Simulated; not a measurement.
## In$_{4}$P$_{4}$N: geometry relaxation (part 2 of 2)

The same run, continued: In$_{4}$P$_{4}$N (slab, 9 atoms in the cell); DFT, PBEsol, plane waves, PAW, no spin polarisation; cutoff 420 eV, 8×6×1 k-mesh, Gaussian smearing of 0.1 eV. The structure derives from an entry of the Crystallography Open Database. Some settings of this run were made unusual or wrong on purpose. The input holds or restrains some coordinates. Forces given for the steps count only the free coordinates.

## Output, continued
```
SCF iter   1: F=—  HF=-25436.343781 eV  |F-HF|=—  |Δ(HF+E_count)|=         —  Δρ=2.63e-4  dr2=7.91e-4  ethr=1.09e-5  p=-0.021 e·Å  D=-7.13e-3 V/Å  ΔV_dip=0.18 eV  dr2_dipole=1.23e-4  V_vac-E_F(+/−)=4.81/4.63 eV  ⟨swp⟩=2.0  Hψ=2035  notcnv=0  defer=4
efield: sawtooth ramp at fractional position 0.9476 (handed on by an earlier solve), width 0.0400; the density the first Hamiltonian is built on has a dipole p = -0.021 e·Å; the dipole correction subtracts the counter field D = -7.13e-3 V/Å, which shifts the + side's vacuum level by +0.18 eV against the − side's; the planar-averaged density in the ramp window peaks in size at 4.0e-8 e/Å³
preconditioner: auto → LDOS  [metal: Δε(μ)=0.066 eV  Ē_g=12.590 eV  σ=0.100 eV  W_gap=0.33  n_scr=58 (ndim 8)  ℏωp=14.3 eV  f_vac=0.609  D(μ)=3.24/eV (n_scr^D=8)  β→1.0]
SCF iter   2: F=—  HF=-25436.343676 eV  |F-HF|=—  |Δ(HF+E_count)|=   1.05e-4  Δρ=1.19e-4  dr2=6.65e-5  ethr=1.03e-6  p=-0.021 e·Å  D=-7.35e-3 V/Å  ΔV_dip=0.18 eV  dr2_dipole=1.18e-8  V_vac-E_F(+/−)=4.82/4.63 eV  ⟨swp⟩=2.0  Hψ=1713  notcnv=0  defer=5
SCF iter   3: F=—  HF=-25436.343677 eV  |F-HF|=—  |Δ(HF+E_count)|=   6.13e-7  Δρ=3.71e-5  dr2=1.83e-5  ethr=8.64e-8  p=-0.021 e·Å  D=-7.25e-3 V/Å  ΔV_dip=0.18 eV  dr2_dipole=8.41e-7  V_vac-E_F(+/−)=4.81/4.63 eV  ⟨swp⟩=2.9  Hψ=1708  notcnv=0  defer=5
SCF iter   4: F=—  HF=-25436.343680 eV  |F-HF|=—  |Δ(HF+E_count)|=   2.92e-6  Δρ=1.06e-5  dr2=7.72e-7  ethr=2.38e-8  p=-0.021 e·Å  D=-7.28e-3 V/Å  ΔV_dip=0.18 eV  dr2_dipole=2.83e-8  V_vac-E_F(+/−)=4.81/4.63 eV  ⟨swp⟩=2.0  Hψ=1648  notcnv=0  defer=5
SCF iter   5: F=—  HF=-25436.343526 eV  |F-HF|=—  |Δ(HF+E_count)|=   1.54e-4  Δρ=2.81e-6  dr2=7.27e-8  ethr=1.00e-9  p=-0.021 e·Å  D=-7.29e-3 V/Å  ΔV_dip=0.18 eV  dr2_dipole=3.22e-9  V_vac-E_F(+/−)=4.81/4.63 eV  ⟨swp⟩=2.3  Hψ=1657  notcnv=0  defer=5
SCF iter   6: F=—  HF=-25436.343526 eV  |F-HF|=—  |Δ(HF+E_count)|=   2.28e-7  Δρ=9.50e-7  dr2=5.07e-9  ethr=9.44e-11  p=-0.021 e·Å  D=-7.29e-3 V/Å  ΔV_dip=0.18 eV  dr2_dipole=1.29e-10  V_vac-E_F(+/−)=4.81/4.63 eV  ⟨swp⟩=2.1  Hψ=1315  notcnv=0  defer=5
SCF iter   7: F=—  HF=-25436.343526 eV  |F-HF|=—  |Δ(HF+E_count)|=   7.93e-8  Δρ=2.04e-7  dr2=2.54e-10  ethr=6.58e-12  p=-0.021 e·Å  D=-7.29e-3 V/Å  ΔV_dip=0.18 eV  dr2_dipole=1.34e-11  V_vac-E_F(+/−)=4.82/4.63 eV  ⟨swp⟩=2.3  Hψ=1660  notcnv=0  defer=5
SCF iter   8: F=—  HF=-25436.343526 eV  |F-HF|=—  |Δ(HF+E_count)|=   4.10e-9  Δρ=5.12e-8  dr2=3.94e-11  ethr=3.30e-13 (applied; sched 1.00e-12)  p=-0.021 e·Å  D=-7.29e-3 V/Å  ΔV_dip=0.18 eV  dr2_dipole=4.55e-12  V_vac-E_F(+/−)=4.82/4.63 eV  ⟨swp⟩=2.1  Hψ=1675  notcnv=0  defer=25
SCF iter   9: F=—  HF=-25436.343526 eV  |F-HF|=—  |Δ(HF+E_count)|=  9.46e-11  Δρ=1.88e-8  dr2=3.11e-12  ethr=5.12e-14 (applied; sched 1.00e-12)  p=-0.021 e·Å  D=-7.29e-3 V/Å  ΔV_dip=0.18 eV  dr2_dipole=6.23e-13  V_vac-E_F(+/−)=4.82/4.63 eV  ⟨swp⟩=2.8  Hψ=1764  notcnv=0  defer=60
SCF iter  10: F=—  HF=-25436.343526 eV  |F-HF|=—  |Δ(HF+E_count)|=  8.37e-11  Δρ=7.30e-9  dr2=5.17e-13  ethr=4.04e-15 (applied; sched 1.00e-12)  p=-0.021 e·Å  D=-7.29e-3 V/Å  ΔV_dip=0.18 eV  dr2_dipole=9.65e-15  V_vac-E_F(+/−)=4.82/4.63 eV  ⟨swp⟩=2.1  Hψ=1666  notcnv=0  defer=83
SCF iter  11: F=—  HF=-25436.343526 eV  |F-HF|=—  |Δ(HF+E_count)|=  1.82e-11  Δρ=2.56e-9  dr2=4.82e-14  ethr=6.71e-16 (applied; sched 1.00e-12)  p=-0.021 e·Å  D=-7.29e-3 V/Å  ΔV_dip=0.18 eV  dr2_dipole=1.32e-15  V_vac-E_F(+/−)=4.82/4.63 eV  ⟨swp⟩=2.1  Hψ=1610  notcnv=0  defer=83
SCF iter  12: F=—  HF=-25436.343526 eV  |F-HF|=—  |Δ(HF+E_count)|=  3.64e-12  Δρ=8.32e-10  dr2=4.70e-15  ethr=6.27e-17 (applied; sched 1.00e-12)  p=-0.021 e·Å  D=-7.29e-3 V/Å  ΔV_dip=0.18 eV  dr2_dipole=2.41e-17  V_vac-E_F(+/−)=4.82/4.63 eV  ⟨swp⟩=2.7  Hψ=1711  notcnv=0  defer=83
SCF iter  13: F=—  HF=-25436.343526 eV  |F-HF|=—  |Δ(HF+E_count)|=  1.46e-11  Δρ=2.65e-10  dr2=5.37e-16  ethr=6.10e-18 (applied; sched 1.00e-12)  p=-0.021 e·Å  D=-7.29e-3 V/Å  ΔV_dip=0.18 eV  dr2_dipole=1.83e-17  V_vac-E_F(+/−)=4.82/4.63 eV  ⟨swp⟩=3.0  Hψ=1920  notcnv=0  defer=83
SCF iter  14: F=—  HF=-25436.343526 eV  |F-HF|=—  |Δ(HF+E_count)|=  1.09e-11  Δρ=7.02e-11  dr2=2.95e-17  ethr=9.19e-19 (applied; sched 1.00e-12)  p=-0.021 e·Å  D=-7.29e-3 V/Å  ΔV_dip=0.18 eV  dr2_dipole=2.33e-18  V_vac-E_F(+/−)=4.82/4.63 eV  ⟨swp⟩=3.0  Hψ=1973  notcnv=0  defer=83
SCF iter  15: F=—  HF=-25436.343526 eV  |F-HF|=—  |Δ(HF+E_count)|=  1.82e-11  Δρ=2.38e-11  dr2=3.87e-18  ethr=9.19e-19 (applied; sched 1.00e-12)  p=-0.021 e·Å  D=-7.29e-3 V/Å  ΔV_dip=0.18 eV  dr2_dipole=2.70e-19  V_vac-E_F(+/−)=4.82/4.63 eV  ⟨swp⟩=2.2  Hψ=1543  notcnv=0  defer=83
SCF iter  16: F=—  HF=-25436.343526 eV  |F-HF|=—  |Δ(HF+E_count)|=  7.28e-12  Δρ=7.94e-12  dr2=4.26e-19  ethr=9.19e-19 (applied; sched 1.00e-12)  p=-0.021 e·Å  D=-7.29e-3 V/Å  ΔV_dip=0.18 eV  dr2_dipole=5.08e-21  V_vac-E_F(+/−)=4.82/4.63 eV  ⟨swp⟩=1.9  Hψ=1129  notcnv=0  defer=83
SCF iter  17: F=—  HF=-25436.343526 eV  |F-HF|=—  |Δ(HF+E_count)|=  1.46e-11  Δρ=2.19e-12  dr2=2.85e-20  ethr=9.19e-19 (applied; sched 1.00e-12)  p=-0.021 e·Å  D=-7.29e-3 V/Å  ΔV_dip=0.18 eV  dr2_dipole=1.56e-22  V_vac-E_F(+/−)=4.82/4.63 eV  ⟨swp⟩=1.2  Hψ=895  notcnv=0  defer=83
SCF iter  18: F=-25436.343526 eV  HF=-25436.343526 eV  |F-HF|=3.64e-12  |Δ(HF+E_count)|=  1.46e-11  Δρ=8.54e-13  dr2=4.68e-21  ethr=1.00e-12  p=-0.021 e·Å  D=-7.29e-3 V/Å  ΔV_dip=0.18 eV  dr2_dipole=2.16e-22  V_vac-E_F(+/−)=4.82/4.63 eV  ⟨swp⟩=8.1  Hψ=1783  notcnv=0
SCF 3 converged in 18 iterations: F = -25436.343526 eV  dr2 = 4.68e-21
relax step   3: F+E_penalty+E_count = -25436.34352619 eV  Δ(F+E_penalty+E_count) = -1.928e-4 eV  max|allowed force component| = 1.120e-3 eV/Å  Δτ_max = 0.0069 Å  (18 SCF iters, accepted)
```

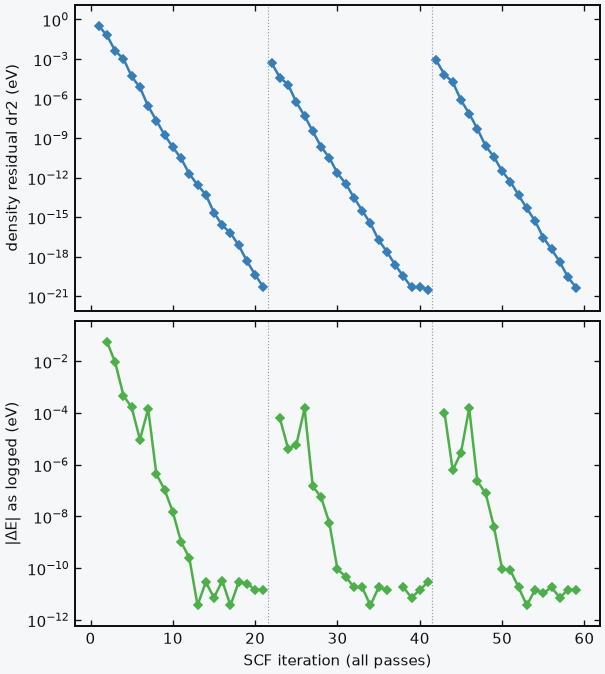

*Convergence of the self-consistent field: density residual dr2 and size of the energy change against the SCF iteration. The dotted lines part the SCF passes of the relaxation: geometry steps, rejected trials and re-solves on a re-selected basis.*

The passes take 21, 20 and 18 iterations.

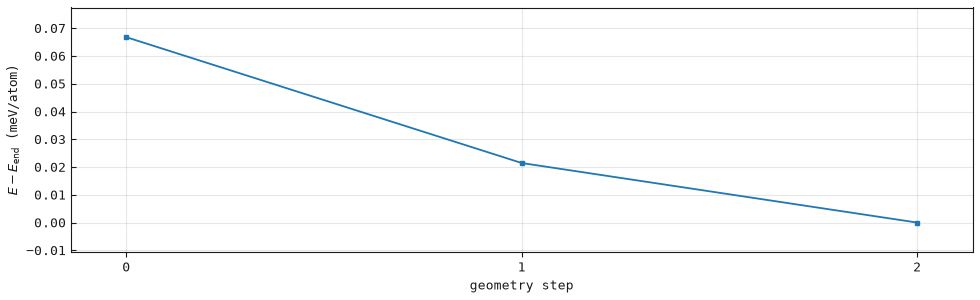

*Progress of the restrained relaxation, step by step (the first geometry is step 0 here and step 1 in the log).*

The largest move is that of N9, 0.012 Å. In and P stay in place. The lattice vectors keep their values. Among the contacts that change: In5–N9 2.134 → 2.147 Å. Over 2 geometry steps the energy falls by 0.1 meV per atom. The largest force component goes from 0.098 to 0.0011 eV/Å. (Atoms are counted from 1 in the order of the input.)

```
SCF converged after 18 iterations
Free energy (F): -25436.343526 eV
Harris-Foulkes:  -25436.343526 eV  (|F-HF|=3.64e-12)
Internal energy: -25436.327268 eV  (E = F + TS)
E sigma→0 (E₀):  -25436.335397 eV
Entropy (-TS):   -0.016258 eV (-1.806 meV/atom)
Fermi energy:    -0.011625 eV
Dipole field:    D = -0.007294 V/Å  (p = -0.021058 e·Å, saw-weighted, corrected)
Work function:   Φ+ = 4.8151 eV   Φ− = 4.6343 eV
Levels:          The Fermi level and band energies are counted from a zero that moves with the ramp; work functions are not
--- Per-component energies (eV) ---
  E_band       = -760.748580
  E_kinetic    = 1371.602870
  E_local      = -53911.255851  (includes V_loc(G=0)·N_el)
  E_nonlocal   = 1656.391432
  E_hartree    = 26046.295448
  E_xc         = -1152.359575
  E_vxc        = -711.581087  (∫ρ·V_xc dr)
  E_paw        = -18673.410756  (= ΣΔE_a)
  E_vpaw       = -1258.519700  (= ΣTr[D̂ρ^β])
  E_aug_tail   = 0.000197  (compensation charges beyond the density's cutoff)
  E_efield     = 0.000077  (sawtooth field / dipole correction)
  E_vefield    = 0.022663  (∫n·V_field dr)
  E_ewald      = 19225.252797
  E_core_change = 1.156093  (= ΣΔE_core)
  E_smearing   = -0.016258  (= −TS)
  E_closure    = -0.000000  (closes the sum)
  Σ components = -25436.343526   (vs F -25436.343526, Δ=0.00e0)
--- Forces (eV/Å), atoms counted from 1 ---
  atom   1  In     0.00000000     0.00000000     0.61117840
  atom   2  P      0.00000000     0.00000000     0.23310964
  atom   3  In     0.00000000     0.00000000    -0.64700684
  atom   4  P      0.00000000     0.00000000     0.04005288
  atom   5  In     0.00000000     0.00000000    -2.50002524
  atom   6  P      0.00000000     0.00000000    -0.19022068
  atom   7  In     0.00000000     0.00000000     0.12703562
  atom   8  P      0.00000000     0.00000000     2.32475659
  atom   9  N      0.00000000     0.00000000     0.00111963
  max |Σ_I F_I| component: 1.03e-8 eV/Å
--- Band table (eV; the first three rows and the last of 20) ---
  k-point 0: bands = ["-16.1967", "-14.5778", "-14.4578", "-14.4349", "-14.3709", "-14.3298", "-14.3277", "-14.3097", "-14.3058", "-14.2711", "-14.2688", "-14.2494", "-14.2387", "-14.2011", "-14.1997", "-14.1732", "-14.1430", "-14.1161", "-14.0758", "-14.0599", "-13.9684", "-11.6248", "-10.2982", "-8.8282", "-7.2858", "-6.4385", "-5.6064", "-5.4957", "-4.9320", "-4.2166", "-3.7037", "-2.9795", "-2.5628", "-1.7108", "-1.0735", "-0.9492", "-0.4778", "-0.4683", "0.4358", "0.7589", "0.7629", "1.2867", "2.5416", "3.4414", "4.0041", "4.1198", "4.4665", "4.7014"]
  k-point 1: bands = ["-16.1801", "-14.5628", "-14.4613", "-14.4144", "-14.3750", "-14.3501", "-14.3193", "-14.3025", "-14.2969", "-14.2713", "-14.2694", "-14.2520", "-14.2365", "-14.2031", "-14.2004", "-14.1790", "-14.1350", "-14.1131", "-14.0798", "-14.0618", "-13.9618", "-11.5410", "-10.3144", "-9.1209", "-7.4265", "-6.4250", "-6.1931", "-5.3080", "-4.9723", "-4.1256", "-3.2990", "-2.8812", "-1.9830", "-1.6452", "-1.6134", "-0.4641", "-0.4469", "0.1894", "0.3530", "0.8275", "0.9630", "1.2353", "2.7151", "3.1418", "3.7977", "4.1303", "4.4413", "4.4927"]
  k-point 2: bands = ["-16.1463", "-14.5242", "-14.4681", "-14.4080", "-14.3637", "-14.3550", "-14.3284", "-14.2877", "-14.2779", "-14.2719", "-14.2700", "-14.2614", "-14.2362", "-14.2126", "-14.1981", "-14.1856", "-14.1236", "-14.1053", "-14.0886", "-14.0656", "-13.9455", "-11.2869", "-10.4063", "-9.6987", "-7.6651", "-6.4985", "-6.3978", "-5.6403", "-5.1334", "-4.2172", "-2.7492", "-2.2600", "-1.3558", "-1.3499", "-0.7499", "-0.5115", "-0.3365", "0.1987", "0.8131", "1.0266", "1.3503", "1.5404", "3.0432", "3.2776", "3.4016", "3.4494", "4.2431", "4.2547"]
  k-point 19: bands = ["-15.5585", "-14.6969", "-14.4788", "-14.4019", "-14.3818", "-14.3636", "-14.3332", "-14.3146", "-14.2746", "-14.2678", "-14.2581", "-14.2402", "-14.2272", "-14.2107", "-14.1924", "-14.1742", "-14.1712", "-14.1094", "-14.0811", "-14.0231", "-13.3758", "-11.3709", "-9.7494", "-9.4237", "-8.9759", "-6.6580", "-6.2125", "-5.4115", "-5.2221", "-3.8384", "-3.5481", "-2.8057", "-2.7986", "-1.9710", "-1.8737", "-0.8018", "-0.6592", "-0.4693", "0.9195", "2.1535", "2.2625", "2.5448", "2.6197", "2.6431", "3.3274", "3.6365", "3.6659", "3.6724"]
--- Relaxed structure (3 steps of the walk, 3 accepted, 0 SCFs on fresh bases) ---
  F+E_penalty+E_count = -25436.34352619 eV   max|allowed force component| = 1.120e-3 eV/Å
  atoms:
    - { symbol: In, position: [0.5, 0.5, 0.3428762389] }
    - { symbol: P, position: [0.5, 0.0, 0.3428762389] }
    - { symbol: In, position: [0.0, 0.0, 0.4207331589] }
    - { symbol: P, position: [0.0, 0.5, 0.4207331589] }
    - { symbol: In, position: [0.5, 0.5, 0.5062183649] }
    - { symbol: P, position: [0.5, 0.0, 0.5007638678] }
    - { symbol: In, position: [0.0, 0.0, 0.5728198378] }
    - { symbol: P, position: [0.0, 0.5, 0.5777915622] }
    - { symbol: N, position: [0.5, 0.5, 0.592808554771657] }
```

## Trajectory as extended XYZ (Å, eV, eV/Å), 3 frames, from step=1 to step=3
```
9
Lattice="3.8602 0.0000 0.0000 0.0000 5.4591 0.0000 0.0000 0.0000 24.7903" Properties=species:S:1:pos:R:3:forces:R:3 step=1 energy=-25436.34293
In    1.9301    2.7296    8.5000    0.0000   0.0000   0.6106
P     1.9301    0.0000    8.5000    0.0000   0.0000   0.2320
In    0.0000    0.0000   10.4301    0.0000   0.0000  -0.6425
P     0.0000    2.7296   10.4301    0.0000   0.0000   0.0403
In    1.9301    2.7296   12.5493    0.0000   0.0000  -2.6014
P     1.9301    0.0000   12.4141    0.0000   0.0000  -0.1977
In    0.0000    0.0000   14.2004    0.0000   0.0000   0.1280
P     0.0000    2.7296   14.3236    0.0000   0.0000   2.3333
N     1.9301    2.7296   14.6836    0.0000   0.0000   0.0976
9
Lattice="3.8602 0.0000 0.0000 0.0000 5.4591 0.0000 0.0000 0.0000 24.7903" Properties=species:S:1:pos:R:3:forces:R:3 step=2 energy=-25436.34333
In    1.9301    2.7296    8.5000    0.0000   0.0000   0.6108
P     1.9301    0.0000    8.5000    0.0000   0.0000   0.2324
In    0.0000    0.0000   10.4301    0.0000   0.0000  -0.6445
P     0.0000    2.7296   10.4301    0.0000   0.0000   0.0402
In    1.9301    2.7296   12.5493    0.0000   0.0000  -2.5564
P     1.9301    0.0000   12.4141    0.0000   0.0000  -0.1944
In    0.0000    0.0000   14.2004    0.0000   0.0000   0.1276
P     0.0000    2.7296   14.3236    0.0000   0.0000   2.3294
N     1.9301    2.7296   14.6890    0.0000   0.0000   0.0549
9
Lattice="3.8602 0.0000 0.0000 0.0000 5.4591 0.0000 0.0000 0.0000 24.7903" Properties=species:S:1:pos:R:3:forces:R:3 step=3 energy=-25436.34353
In    1.9301    2.7296    8.5000    0.0000   0.0000   0.6112
P     1.9301    0.0000    8.5000    0.0000   0.0000   0.2331
In    0.0000    0.0000   10.4301    0.0000   0.0000  -0.6470
P     0.0000    2.7296   10.4301    0.0000   0.0000   0.0401
In    1.9301    2.7296   12.5493    0.0000   0.0000  -2.5000
P     1.9301    0.0000   12.4141    0.0000   0.0000  -0.1902
In    0.0000    0.0000   14.2004    0.0000   0.0000   0.1270
P     0.0000    2.7296   14.3236    0.0000   0.0000   2.3248
N     1.9301    2.7296   14.6959    0.0000   0.0000   0.0011
```

The run was set up as follows.

## Input file
```yaml
crystal:
  lattice:
    - [3.8601906157, 0.0, 0.0]
    - [0.0, 5.459133922, 0.0]
    - [0.0, 0.0, 24.7902859235]
  atoms:
    - { symbol: In, position: [0.5, 0.5, 0.3428762389] }
    - { symbol: P, position: [0.5, 0.0, 0.3428762389] }
    - { symbol: In, position: [0.0, 0.0, 0.4207331589] }
    - { symbol: P, position: [0.0, 0.5, 0.4207331589] }
    - { symbol: In, position: [0.5, 0.5, 0.5062183649] }
    - { symbol: P, position: [0.5, 0.0, 0.5007638678] }
    - { symbol: In, position: [0.0, 0.0, 0.5728198378] }
    - { symbol: P, position: [0.0, 0.5, 0.5777915622] }
    - { symbol: "N", position: [0.5, 0.5, 0.5923133794] }
basis:
  ecutwfc: 420
kpoints:
  mp_grid: { grid: [8, 6, 1] }
hamiltonian:
  xc: pbesol
scf:
  occupations: { method: gaussian, width: 0.1 }
  convergence: { dr2_threshold: 1.0e-20 }
  max_iter: 60
output:
  forces: true
  eigenvalues: true
relax:
  adjacent_minimum: "off"
  f_tol: 0.02
  max_steps: 25
  constraints: [{ sites: [0, 1, 2, 3, 4, 5, 6, 7] }, { site: 8, fix: xy }]
efield:
  axis: 3
  dipole_correction: true
  ramp_width: 0.04
```

Launched with:
```bash
dft run input.yaml --threads 4 --pin off --max-ram 10240MiB --backend cpu --events-out ev --progress --plain --runs-dir out
```

## What the run reported

```json
{"quantity": "outcome", "value": "converged under the restraints of the input"}
{"quantity": "electrons treated", "value": "77"}
{"quantity": "free energy", "value": "−25436.3435 eV"}
{"quantity": "Fermi energy", "value": "−0.012 eV"}
{"quantity": "gap on the k-point mesh", "value": "none (metallic)"}
{"quantity": "final volume", "value": "522.41 Å³"}
{"quantity": "largest force (length of the vector) at the end, held atoms and coordinates included", "value": "2.500 eV/Å"}
{"quantity": "hardware", "value": "4 threads of Arm Neoverse V1, 24 GiB of memory available, shared host"}
{"quantity": "wall time", "value": "81 s (CPU time 5.2 min)"}
{"quantity": "peak memory", "value": "1.1 GiB"}
```

## Notes

This input holds a deliberate fault: an extremely tight threshold (`scf.convergence.dr2_threshold`). The threshold was met all the same, at the cost of more iterations.
